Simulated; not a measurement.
# Geometry relaxation, with input and output: TiN

System: TiN (2 atoms in the cell).
Method: DFT PBE, scalar-relativistic, plane waves, PAW, no spin polarisation.

The structure derives from an entry of the Crystallography Open Database. Figures and captions count atoms from 1; the log counts them from 0 in places.

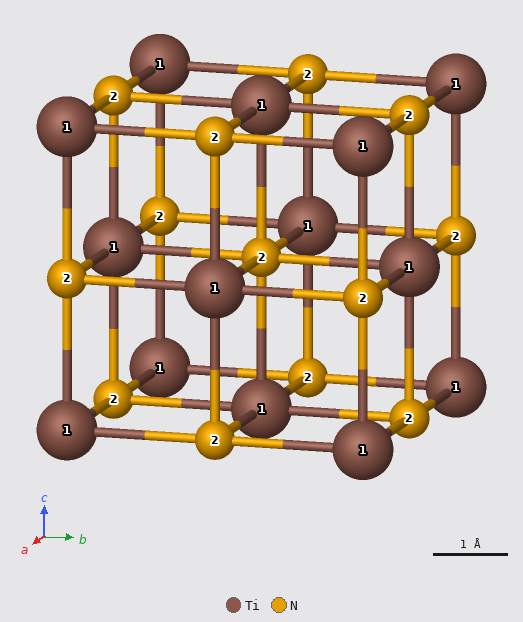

The starting structure (ball-and-stick view of the cell 4 times as large as that of the calculation, set on its symmetry axes, seen slightly off an axis; atoms are numbered from 1 in the order of the input). Near neighbours in the crystal (not all of them lie inside the picture): Ti has 6 N at 2.12 Å; N has 6 Ti at 2.12 Å.

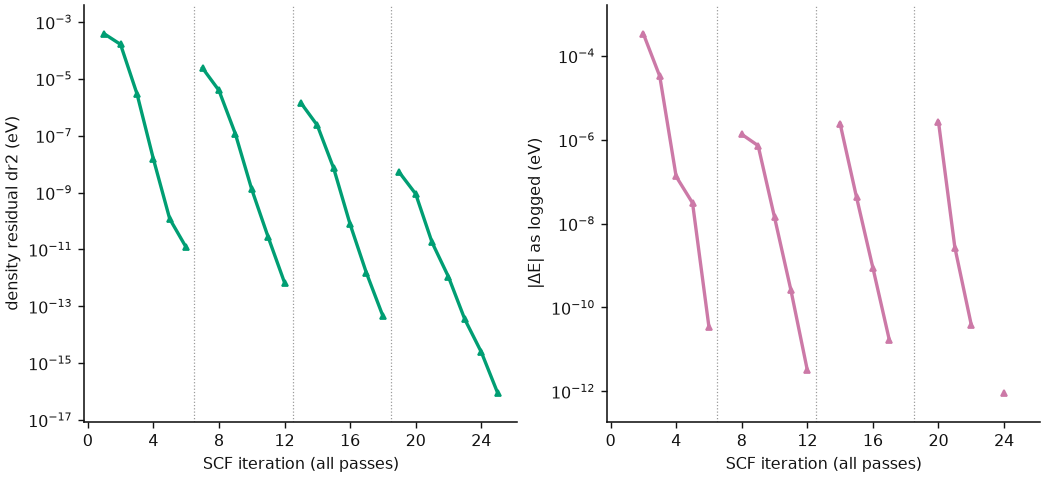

Convergence of the self-consistent field: density residual dr2 and size of the energy change against the SCF iteration. The dotted lines part the SCF passes of the relaxation: geometry steps, rejected trials and re-solves on a re-selected basis. The passes take 6, 6, 6 and 7 iterations.

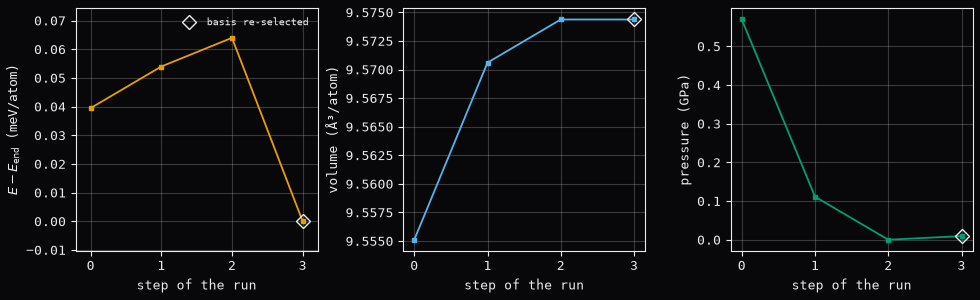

Progress of the relaxation, step by step (the first geometry is step 0 here and step 1 in the log). The atoms keep their places relative to the cell (all moves are under 0.005 Å). The volume changes by +0.2 %, with a = b = c 4.244 → 4.247 Å (+0.1 %). The space group stays Fm-3m (No. 225). After 2 geometry steps the energy has risen by next to nothing (0.0 meV per atom). All forces vanish by symmetry, so only the cell relaxes. The pressure goes from 0.57 to 0.01 GPa. A last SCF at the same geometry on a re-selected plane-wave basis shifts the energy by −0.1 meV per atom.

These pictures come from the run below.

Input file
```yaml
crystal:
  lattice:
    - [0.0, 2.122, 2.122]
    - [2.122, 0.0, 2.122]
    - [2.122, 2.122, 0.0]
  atoms:
    - { symbol: Ti, position: [0.0, 0.0, 0.0] }
    - { symbol: "N", position: [0.5, 0.5, 0.5] }
basis:
  ecutwfc: 420
kpoints:
  mp_grid: { grid: [18, 18, 18] }
hamiltonian:
  xc: pbe
scf:
  occupations: { method: gaussian, width: 0.1 }
output:
  forces: true
  stress: true
  eigenvalues: true
relax:
  adjacent_minimum: "off"
  f_tol: 0.005
  max_steps: 80
  cell: { stress_tol: 0.05 }
```

Launched with:
```bash
dft run input.yaml --threads 4 --pin off --max-ram 10240MiB --backend cpu --events-out ev --progress --plain --runs-dir out
```

What the program printed
```
Engine: dft, aarch64-unknown-linux-gnu
Pseudopotentials: kind: paw
Pseudopotential: Ti, paw, valence charge 12, recommended cutoff 420 eV (normal), Ti.paw
Pseudopotential: N, paw, valence charge 5, recommended cutoff 420 eV (normal), N.paw
Functional definition: PBE
  parameter kappa = 0.804
  parameter beta = 0.06672455060314922
  exchange = pbe_x(kappa = kappa, mu = beta*pi^2/3)
  correlation = pbe_c(beta = beta)
Crystal: 2 atoms, lattice volume = 19.110 Å³
Basis set: ecut = 420 eV, 339 PW (Γ), exchange–correlation on 48×48×48 points (8 copies of the dense FFT grid, shifted against one another)
Bands: 13, of which v1, the nominal top of the filled ones, is band 9 counted from 1 (8 counted from 0)
Symmetry: 48 space group operations
Space group: Fm-3m (ITA 225), of the structure as read, at distance tolerance 2.7e-5 Å
k-points: 195 of 5832
Non-local potential: Ti, projectors of the file, l = 0: 3, l = 1: 2, l = 2: 3, l = 3: 1
Non-local potential: N, projectors of the file, l = 0: 2, l = 1: 2, l = 2: 1
PAW form: soft (Blöchl's): semilocal exchange-correlation on the pseudo side does not see the compensation charge
PAW one-centre angular grid: Ti, 590 points (default); XC on 64 Gauss nodes
PAW one-centre angular grid: N, 110 points (default); XC on 64 Gauss nodes
Initial density: superposition of atomic densities (neutral atoms: chi_scale 0, normalization atom), corrected by the library's trained network
Initial wavefunctions: pseudopotential atomic-orbital guess
Functional: x = pbe(κ = 0.804, μ = 0.2195149727645171), c = pbe(β = 0.06672455060314922)
SCF iter   1: F=—  HF=-2887.109803 eV  |F-HF|=—  |Δ(HF+E_count)|=         —  Δρ=1.76e-3  dr2=3.84e-4  ethr=1.77e-3  ⟨swp⟩=4.4  Hψ=12325  notcnv=0
preconditioner: auto → none  [metal: Δε(μ)=0.037 eV  Ē_g=9.591 eV  σ=0.100 eV  W_gap=0.20  n_scr=8 (ndim 8)  ℏωp=25.5 eV  f_vac=0.000  D(μ)=0.85/eV (n_scr^D=8)  sad-step TF]
SCF iter   2: F=—  HF=-2887.109464 eV  |F-HF|=—  |Δ(HF+E_count)|=   3.39e-4  Δρ=1.06e-3  dr2=1.62e-4  ethr=2.26e-6  ⟨swp⟩=1.3  Hψ=4214  notcnv=0
SCF iter   3: F=—  HF=-2887.109497 eV  |F-HF|=—  |Δ(HF+E_count)|=   3.28e-5  Δρ=1.16e-4  dr2=3.00e-6  ethr=9.54e-7  ⟨swp⟩=2.8  Hψ=3823  notcnv=0
SCF iter   4: F=—  HF=-2887.109497 eV  |F-HF|=—  |Δ(HF+E_count)|=   1.33e-7  Δρ=1.70e-5  dr2=1.54e-8  ethr=1.76e-8  ⟨swp⟩=2.6  Hψ=3531  notcnv=0
iter 5 did not close the SCF: its close was put off for the readings that it lacked (scf_convergence_deferred on its scf_iter line)
SCF iter   5: F=-2887.109497 eV  HF=-2887.109497 eV  |F-HF|=2.96e-11  |Δ(HF+E_count)|=   3.10e-8  Δρ=1.29e-6  dr2=1.18e-10  ethr=9.09e-11  ⟨swp⟩=2.7  Hψ=3968  notcnv=0
SCF iter   6: F=-2887.109497 eV  HF=-2887.109497 eV  |F-HF|=9.09e-12  |Δ(HF+E_count)|=  3.41e-11  Δρ=3.00e-7  dr2=1.18e-11  ethr=1.00e-12  ⟨swp⟩=1.7  Hψ=8170  notcnv=0
SCF 1 converged in 6 iterations: F = -2887.109497 eV  dr2 = 1.18e-11
  greatest PAW one-centre occupation: 0.999 electrons in one spin orbital (limit 2), on the Ti atom at site 0 (counted from 0), in its partial waves of l = 0
relax step   1: F+E_penalty+E_count = -2887.10949696 eV  Δ(F+E_penalty+E_count) = +0.000e0 eV  max|allowed force component| = 3.155e-30 eV/Å  Δτ_max = 0.0000 Å  P = +0.570 GPa  Ω = 19.110 Å³  (6 SCF iters, dr2 threshold 1.00e-7 eV, accepted)
Crystal: 2 atoms, lattice volume = 19.141 Å³
Initial density: handed on by an earlier stage of this run
Initial wavefunctions: those handed on with the density
iter 1 solved again at ethr=1.38e-7 eV; its pass at ethr=3.10e-3 eV (dr2=2.34e-5 eV) is discarded
SCF iter   1: F=—  HF=-2887.109470 eV  |F-HF|=—  |Δ(HF+E_count)|=         —  Δρ=3.32e-4  dr2=2.38e-5  ethr=1.38e-7  ⟨swp⟩=1.0  Hψ=12310  notcnv=0
preconditioner: auto → none  [metal: Δε(μ)=0.035 eV  Ē_g=9.589 eV  σ=0.100 eV  W_gap=0.19  n_scr=8 (ndim 8)  ℏωp=25.5 eV  f_vac=0.000  D(μ)=0.85/eV (n_scr^D=8)]
SCF iter   2: F=—  HF=-2887.109469 eV  |F-HF|=—  |Δ(HF+E_count)|=   1.35e-6  Δρ=1.26e-4  dr2=3.91e-6  ethr=1.38e-7  ⟨swp⟩=1.4  Hψ=2843  notcnv=0
iter 3 did not close the SCF: its close was put off for the readings that it lacked (scf_convergence_deferred on its scf_iter line)
SCF iter   3: F=-2887.109468 eV  HF=-2887.109468 eV  |F-HF|=9.30e-8  |Δ(HF+E_count)|=   7.24e-7  Δρ=2.18e-5  dr2=1.17e-7  ethr=2.30e-8  ⟨swp⟩=1.5  Hψ=2662  notcnv=0
iter 4 did not close the SCF: its close was put off for the readings that it lacked (scf_convergence_deferred on its scf_iter line)
SCF iter   4: F=-2887.109468 eV  HF=-2887.109468 eV  |F-HF|=1.11e-10  |Δ(HF+E_count)|=   1.41e-8  Δρ=4.27e-6  dr2=1.30e-9  ethr=6.90e-10  ⟨swp⟩=2.3  Hψ=3159  notcnv=0
iter 5 did not close the SCF: its close was put off for the readings that it lacked (scf_convergence_deferred on its scf_iter line)
SCF iter   5: F=-2887.109468 eV  HF=-2887.109468 eV  |F-HF|=2.14e-11  |Δ(HF+E_count)|=  2.57e-10  Δρ=4.08e-7  dr2=2.74e-11  ethr=7.63e-12  ⟨swp⟩=2.5  Hψ=4055  notcnv=0
SCF iter   6: F=-2887.109468 eV  HF=-2887.109468 eV  |F-HF|=9.09e-13  |Δ(HF+E_count)|=  3.18e-12  Δρ=6.77e-8  dr2=6.83e-13  ethr=1.00e-12  ⟨swp⟩=1.0  Hψ=5850  notcnv=0
SCF 2 converged in 6 iterations: F = -2887.109468 eV  dr2 = 6.83e-13
relax step   2: F+E_penalty+E_count = -2887.10946830 eV  Δ(F+E_penalty+E_count) = +2.866e-5 eV  max|allowed force component| = 4.240e-30 eV/Å  Δτ_max = 0.0000 Å  P = +0.112 GPa  Ω = 19.141 Å³  energy of the carried Pulay correction = -9.442e-5 eV  (6 SCF iters, dr2 threshold 2.00e-7 eV, accepted)
Crystal: 2 atoms, lattice volume = 19.149 Å³
iter 1 solved again at ethr=8.21e-9 eV; its pass at ethr=3.10e-3 eV (dr2=1.40e-6 eV) is discarded
SCF iter   1: F=—  HF=-2887.109446 eV  |F-HF|=—  |Δ(HF+E_count)|=         —  Δρ=8.09e-5  dr2=1.42e-6  ethr=8.21e-9  ⟨swp⟩=1.0  Hψ=12309  notcnv=0
preconditioner: auto → none  [metal: Δε(μ)=0.034 eV  Ē_g=9.587 eV  σ=0.100 eV  W_gap=0.19  n_scr=8 (ndim 8)  ℏωp=25.5 eV  f_vac=0.000  D(μ)=0.86/eV (n_scr^D=8)]
SCF iter   2: F=—  HF=-2887.109448 eV  |F-HF|=—  |Δ(HF+E_count)|=   2.42e-6  Δρ=3.07e-5  dr2=2.31e-7  ethr=8.21e-9  ⟨swp⟩=1.5  Hψ=2865  notcnv=0
iter 3 did not close the SCF: its close was put off for the readings that it lacked (scf_convergence_deferred on its scf_iter line)
SCF iter   3: F=-2887.109448 eV  HF=-2887.109448 eV  |F-HF|=5.62e-9  |Δ(HF+E_count)|=   4.27e-8  Δρ=5.34e-6  dr2=7.07e-9  ethr=1.36e-9  ⟨swp⟩=1.5  Hψ=2662  notcnv=0
iter 4 did not close the SCF: its close was put off for the readings that it lacked (scf_convergence_deferred on its scf_iter line)
SCF iter   4: F=-2887.109448 eV  HF=-2887.109448 eV  |F-HF|=7.73e-12  |Δ(HF+E_count)|=  8.76e-10  Δρ=1.04e-6  dr2=7.68e-11  ethr=4.16e-11  ⟨swp⟩=2.3  Hψ=3156  notcnv=0
iter 5 did not close the SCF: its close was put off for the readings that it lacked (scf_convergence_deferred on its scf_iter line)
SCF iter   5: F=-2887.109448 eV  HF=-2887.109448 eV  |F-HF|=9.09e-13  |Δ(HF+E_count)|=  1.68e-11  Δρ=9.48e-8  dr2=1.46e-12  ethr=1.00e-12  ⟨swp⟩=1.7  Hψ=3003  notcnv=0
SCF iter   6: F=-2887.109448 eV  HF=-2887.109448 eV  |F-HF|=0.00e0  |Δ(HF+E_count)|=    0.00e0  Δρ=1.78e-8  dr2=4.53e-14  ethr=1.00e-12  ⟨swp⟩=1.0  Hψ=5850  notcnv=0
SCF 3 converged in 6 iterations: F = -2887.109448 eV  dr2 = 4.53e-14
relax step   3: F+E_penalty+E_count = -2887.10944791 eV  Δ(F+E_penalty+E_count) = +2.039e-5 eV  max|allowed force component| = 3.911e-30 eV/Å  Δτ_max = 0.0000 Å  P = +0.000 GPa  Ω = 19.149 Å³  energy of the carried Pulay correction = -1.175e-4 eV  (6 SCF iters, dr2 threshold 3.11e-8 eV, accepted)
Initial wavefunctions: pseudopotential atomic-orbital guess (no wavefunctions were taken with the density)
iter 1 solved again at ethr=2.50e-9 eV; its pass at ethr=3.10e-3 eV (dr2=4.24e-7 eV) is discarded
SCF iter   1: F=—  HF=-2887.109573 eV  |F-HF|=—  |Δ(HF+E_count)|=         —  Δρ=1.27e-5  dr2=5.12e-9  ethr=2.50e-9  ⟨swp⟩=2.9  Hψ=19127  notcnv=0
preconditioner: auto → none  [metal: Δε(μ)=0.034 eV  Ē_g=9.588 eV  σ=0.100 eV  W_gap=0.19  n_scr=8 (ndim 8)  ℏωp=25.5 eV  f_vac=0.000  D(μ)=0.86/eV (n_scr^D=8)]
SCF iter   2: F=—  HF=-2887.109576 eV  |F-HF|=—  |Δ(HF+E_count)|=   2.67e-6  Δρ=6.01e-6  dr2=8.93e-10  ethr=3.01e-11  ⟨swp⟩=2.0  Hψ=3329  notcnv=0
iter 3 did not close the SCF: its close was put off for the readings that it lacked (scf_convergence_deferred on its scf_iter line)
SCF iter   3: F=-2887.109576 eV  HF=-2887.109576 eV  |F-HF|=3.32e-11  |Δ(HF+E_count)|=   2.66e-9  Δρ=7.09e-7  dr2=1.75e-11  ethr=5.25e-12  ⟨swp⟩=2.0  Hψ=3459  notcnv=0
iter 4 did not close the SCF: its close was put off for the readings that it lacked (scf_convergence_deferred on its scf_iter line)
SCF iter   4: F=-2887.109576 eV  HF=-2887.109576 eV  |F-HF|=9.09e-13  |Δ(HF+E_count)|=  3.82e-11  Δρ=1.46e-7  dr2=1.08e-12  ethr=1.00e-12  ⟨swp⟩=1.0  Hψ=2535  notcnv=0
iter 5 did not close the SCF: its close was put off for the readings that it lacked (scf_convergence_deferred on its scf_iter line)
SCF iter   5: F=-2887.109576 eV  HF=-2887.109576 eV  |F-HF|=4.55e-13  |Δ(HF+E_count)|=    0.00e0  Δρ=1.44e-8  dr2=3.42e-14  ethr=1.00e-12  ⟨swp⟩=1.0  Hψ=2535  notcnv=0
iter 6 did not close the SCF: its close was put off for the readings that it lacked (scf_convergence_deferred on its scf_iter line)
SCF iter   6: F=-2887.109576 eV  HF=-2887.109576 eV  |F-HF|=0.00e0  |Δ(HF+E_count)|=  9.09e-13  Δρ=4.72e-9  dr2=2.46e-15  ethr=1.00e-12  ⟨swp⟩=1.0  Hψ=2535  notcnv=0
SCF iter   7: F=-2887.109576 eV  HF=-2887.109576 eV  |F-HF|=4.55e-13  |Δ(HF+E_count)|=    0.00e0  Δρ=9.71e-10  dr2=8.89e-17  ethr=1.00e-12  ⟨swp⟩=2.0  Hψ=6696  notcnv=0
SCF 4 converged in 7 iterations: F = -2887.109576 eV  dr2 = 8.89e-17
relax step   4: F+E_penalty+E_count = -2887.10957596 eV  Δ(F+E_penalty+E_count) = -1.280e-4 eV  max|allowed force component| = 3.501e-30 eV/Å  Δτ_max = 0.0000 Å  P = +0.010 GPa  Ω = 19.149 Å³  stress off target by 9.73e-3 GPa  SCF on the basis re-selected at this cell (its energy is not comparable with the rows above)  (7 SCF iters)
basis re-selected at this cell: Δ(F+E_penalty+E_count) = -1.280e-4 eV, ΔP = +0.009 GPa vs the last step (what re-selecting the basis moved, of the pressure what is left beyond the Pulay correction that the steps carried, after the strain that the cell walked since its last selection, with what the two solves' SCF thresholds leave and, on support functions, any second-order correction that the steps lacked; it is no measure of the basis error at this ecutwfc). This SCF's stress stands 9.73e-3 GPa from its target on what of the cell is left free (relax.cell.stress_tol is 5.00e-2 GPa) and its largest allowed force component is 3.50e-30 eV/Å (relax.f_tol is 5.00e-3 eV/Å): within both
SCF converged after 7 iterations
Free energy (F): -2887.109576 eV
Harris-Foulkes:  -2887.109576 eV  (|F-HF|=4.55e-13)
Internal energy: -2887.105296 eV  (E = F + TS)
E sigma→0 (E₀):  -2887.107436 eV
Entropy (-TS):   -0.004279 eV (-2.140 meV/atom)
Fermi energy:    17.069124 eV
--- Per-component energies (eV) ---
  E_band       = -93.077900
  E_kinetic    = 406.342093
  E_local      = -790.598046  (includes V_loc(G=0)·N_el)
  E_nonlocal   = 51.267067
  E_hartree    = 314.968482
  E_xc         = -159.772522
  E_vxc        = -201.411953  (∫ρ·V_xc dr)
  E_paw        = -1174.003131  (= ΣΔE_a)
  E_vpaw       = -188.614242  (= ΣTr[D̂ρ^β])
  E_aug_tail   = 0.000217  (compensation charges beyond the density's cutoff)
  E_ewald      = -1535.309456
  E_smearing   = -0.004279  (= −TS)
  E_closure    = 0.000000  (closes the sum)
  Σ components = -2887.109576   (vs F -2887.109576, Δ=0.00e0)
--- Forces (eV/Å), atoms counted from 1 ---
  atom   1  Ti    -0.00000000     0.00000000     0.00000000
  atom   2  N      0.00000000    -0.00000000    -0.00000000
  max |Σ_I F_I| component: 6.67e-30 eV/Å
--- Stress (GPa, compression-positive) ---
        0.009729      -0.000000      -0.000000
       -0.000000       0.009729      -0.000000
       -0.000000      -0.000000       0.009729
  P = ⅓ Tr σ = 0.0097 GPa (0.097 kbar)
--- Band table (eV; the first three rows and the last of 195) ---
  k-point 0: bands = ["-40.7746", "-16.7647", "-16.7647", "-16.7647", "-0.0308", "15.0201", "15.0201", "15.0201", "16.4573", "16.4573", "16.4573", "17.6495", "17.6495"]
  k-point 1: bands = ["-40.7718", "-16.7850", "-16.7664", "-16.7664", "0.0294", "14.6568", "14.7504", "14.7504", "16.5516", "16.5516", "16.6466", "17.9248", "17.9248"]
  k-point 2: bands = ["-40.7635", "-16.8429", "-16.7712", "-16.7712", "0.2057", "13.8760", "14.1879", "14.1879", "16.7523", "16.7523", "16.9654", "18.5801", "18.5801"]
  k-point 194: bands = ["-40.6476", "-17.1604", "-17.1038", "-16.9879", "1.8251", "11.4913", "11.7264", "11.7614", "17.5804", "18.3427", "19.4475", "20.1465", "20.9154"]
--- Relaxed structure (3 steps of the walk, 3 accepted, 1 SCFs on fresh bases) ---
  F+E_penalty+E_count = -2887.10957596 eV   max|allowed force component| = 3.501e-30 eV/Å   (the final SCF, on the basis selected at the relaxed cell)
  cell:  # Å, volume = 19.1488 Å³
    - [-8.407363854277724e-34, 2.1234249642359524, 2.1234249642359524]
    - [2.1234249642359524, -1.5945429374427653e-34, 2.1234249642359524]
    - [2.1234249642359524, 2.1234249642359524, -6.180377767048797e-34]
  atoms:
    - { symbol: Ti, position: [4.5793685046487165e-37, -4.136203810652568e-37, -4.72709006931392e-37] }
    - { symbol: N, position: [0.5, 0.5, 0.5] }
```

Trajectory as extended XYZ (Å, eV, eV/Å), 4 frames, from step=1 to step=4
```
2
Lattice="0.0000 2.1220 2.1220 2.1220 0.0000 2.1220 2.1220 2.1220 0.0000" Properties=species:S:1:pos:R:3:forces:R:3 step=1 energy=-2887.10950 pressure_GPa=0.57
Ti    0.0000    0.0000    0.0000    0.0000   0.0000   0.0000
N     2.1220    2.1220    2.1220    0.0000   0.0000   0.0000
2
Lattice="0.0000 2.1231 2.1231 2.1231 0.0000 2.1231 2.1231 2.1231 0.0000" Properties=species:S:1:pos:R:3:forces:R:3 step=2 energy=-2887.10947 pressure_GPa=0.11
Ti    0.0000    0.0000    0.0000    0.0000   0.0000   0.0000
N     2.1231    2.1231    2.1231    0.0000   0.0000   0.0000
2
Lattice="0.0000 2.1234 2.1234 2.1234 0.0000 2.1234 2.1234 2.1234 0.0000" Properties=species:S:1:pos:R:3:forces:R:3 step=3 energy=-2887.10945 pressure_GPa=0.00
Ti    0.0000    0.0000    0.0000    0.0000   0.0000   0.0000
N     2.1234    2.1234    2.1234    0.0000   0.0000   0.0000
2
Lattice="0.0000 2.1234 2.1234 2.1234 0.0000 2.1234 2.1234 2.1234 0.0000" Properties=species:S:1:pos:R:3:forces:R:3 step=4 energy=-2887.10958 pressure_GPa=0.01
Ti    0.0000    0.0000    0.0000    0.0000   0.0000   0.0000
N     2.1234    2.1234    2.1234    0.0000   0.0000   0.0000
```

Key numbers

| quantity | value |
| --- | --- |
| outcome | converged |
| space group (tolerance 0.01 Å) | Fm-3m (225) |
| electrons treated | 17 |
| free energy | −2887.1096 eV |
| Fermi energy | 17.069 eV |
| gap on the k-point mesh | none (metallic) |
| pressure | 0.01 GPa |
| final volume | 19.15 Å³ |
| largest force (length of the vector) at the end | under 0.001 eV/Å |
| final cell | a = 3.003 Å, b = 3.003 Å, c = 3.003 Å, α = 60.00°, β = 60.00°, γ = 60.00° |
| hardware | 4 threads of Arm Neoverse N1, 54 GiB of memory available, shared host |
| wall time | 6.8 s (CPU time 24 s) |
| peak memory | 0.36 GiB |

Remarks

The cell holds an odd number of electrons but the run has no spin polarisation.
